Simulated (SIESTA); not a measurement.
# Energy of TiCo along an even scaling of the cell

System: TiCo (2 atoms in the cell).
Method: Kohn-Sham DFT of a periodic cell, PBEsol, PseudoDojo 0.4 standard, converted to PSML, spin-polarised (SIESTA 5.4.2).

The 7 runs differ only in the geometry, by an even scaling of the cell at fixed fractional positions. The structure derives from a Materials Project entry.

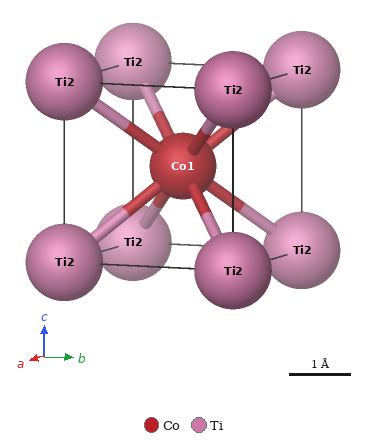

Figure 1. The structure of run 4 (ball-and-stick view of the cell of the calculation, seen slightly off an axis; atoms are numbered from 1 in the order of the input). An atom can appear more than once, as a periodic image.

### Input of run 4
```
SystemName                      TiCo
SystemLabel                     TiCo
NumberOfSpecies                 2
NumberOfAtoms                   2
%block ChemicalSpeciesLabel
  1  27 Co
  2  22 Ti
%endblock ChemicalSpeciesLabel

LatticeConstant                 1.0 Ang
%block LatticeVectors
     2.9861109900     0.0000000000     0.0000000000
     0.0000000000     2.9861109900     0.0000000000
     0.0000000000     0.0000000000     2.9861109900
%endblock LatticeVectors
AtomicCoordinatesFormat         Fractional
%block AtomicCoordinatesAndAtomicSpecies
     0.5000000000     0.5000000000     0.5000000000  1  Co
     0.0000000000     0.0000000000     0.0000000000  2  Ti
%endblock AtomicCoordinatesAndAtomicSpecies

%block kgrid.MonkhorstPack
    9   0   0  0.0
    0   9   0  0.0
    0   0   9  0.0
%endblock kgrid.MonkhorstPack
XC.Functional                   GGA
XC.Authors                      PBEsol
PAO.BasisSize                   DZP
PAO.EnergyShift                 0.003 Ry
Mesh.Cutoff                     800 Ry
Spin                            polarized
%block DM.InitSpin
    1   2.000
    2   1.000
%endblock DM.InitSpin
OccupationFunction              FD
ElectronicTemperature           0.05 eV
MaxSCFIterations                200
SCF.MustConverge                false
SCF.Mixer.Method                Pulay
SCF.Mixer.Weight                0.1
SCF.Mixer.History               10
SCF.DM.Tolerance                5.0e-05
SCF.H.Tolerance                 1.0e-03 eV
WriteForces                     true
Charge.Mulliken                 end
Charge.Hirshfeld                end
Charge.Voronoi                  end
SaveRho                         true
SaveElectrostaticPotential      true
%block PAO.Basis
  Co 5
  n=3 0 2
    2.527 0.000
  n=4 0 2
    7.312 0.000
  n=3 1 2
    2.827 0.000
  n=4 1 1
    7.312
  n=3 2 2
    4.649 0.000
  Ti 5
  n=3 0 2
    3.151 0.000
  n=4 0 2
    8.703 0.000
  n=3 1 2
    3.568 0.000
  n=4 1 1
    8.703
  n=3 2 2
    6.267 0.000
%endblock PAO.Basis
```

Command:
```bash
siesta TiCo.fdf > TiCo.out 2>&1
```

Run 2 has the same physical settings and fractional positions; its lattice vectors (Å) are:
```
   2.945753    0.000000    0.000000
   0.000000    2.945753    0.000000
   0.000000    0.000000    2.945753
```

### Results, with one run withheld

| run | volume per atom (Å³) | free energy per atom, from the lowest run given (meV) | pressure (GPa) |
| --- | --- | --- | --- |
| 1 | 12.515 | 0.00 | 1.86 |
| 2 | 12.781 | ? | ? |
| 3 | 13.047 | 8.33 | −6.34 |
| 4 | 13.313 | 21.28 | −9.16 |
| 5 | 13.580 | 38.95 | −12.09 |
| 6 | 13.846 | 61.44 | −14.87 |
| 7 | 14.112 | 87.85 | −16.85 |

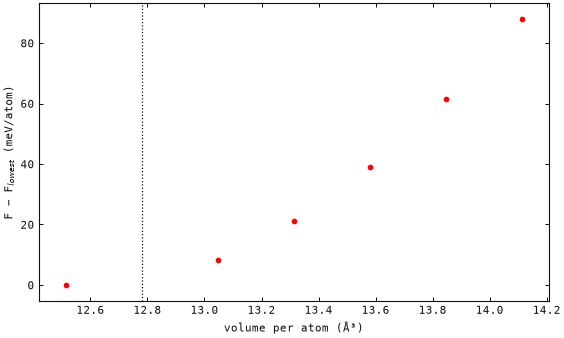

Figure 2. Free energy per atom of the runs given; the dotted line marks run 2.

Estimate the energy of run 2 from the others.

A cubic polynomial in V^(−2/3) (the Birch–Murnaghan form), fitted to the 6 runs given, misses them by at most 0.11 meV per atom. With x = V^(−2/3) − 0.17739 Å⁻², it reads F = 25.492 − 7110.4 x + 4.9123e+05 x² − 2.8652e+05 x³ (meV per atom). At run 2 it gives 1.12 meV per atom, and the run itself gives 0.73. The slope of the fit gives a pressure −dF/dV of −2.59 GPa there, and the run prints −2.65 GPa. The two needn't agree exactly: the fit is approximate, and the printed stress carries an error of its own. The fit has its minimum at 12.601 Å³ per atom, where V d²F/dV² gives 187 GPa: the bulk modulus at this level, since symmetry fixes the shape and the positions.

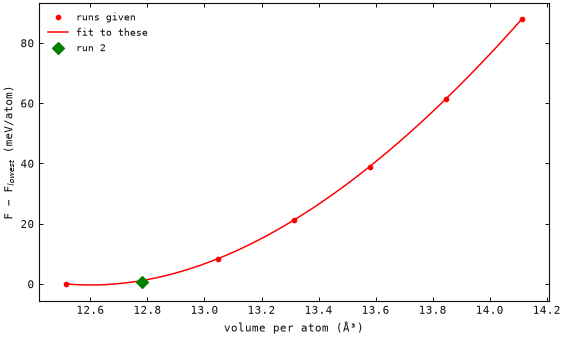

Figure 3. The fit and the withheld run.

### Some lines of the output (run 2)
```
[...]
outcell: Cell volume (Ang**3)        :     25.5617
stepf: Fermi-Dirac step function
siesta: Etot    =     -5766.395943
siesta: FreeEng =     -5766.412937
        iscf     Eharris(eV)        E_KS(eV)     FreeEng(eV)     dDmax    Ef(eV) dHmax(eV)
siesta: E_KS(eV) =            -5772.5896
siesta: E_KS - E_eggbox =     -5772.5896
siesta: Etot    =     -5772.589559
siesta: FreeEng =     -5772.606811
siesta:         Fermi =      -6.817251
siesta: Cell volume =         25.561661 Ang**3
    Orbital volume contribution        =           2.331715 eV
```

Notes: Points of doubt noted for this run: mulliken charges of long orbitals. With a small basis of atomic orbitals these values can differ much from converged plane-wave results.

Cost: 7 timed runs behind this (PBEsol single point; inputs of 2 atoms) needed 2.8 to 3.3 min of wall time each (median 2.9 min), on one thread of Arm Neoverse V2. The hosts were shared with other jobs.
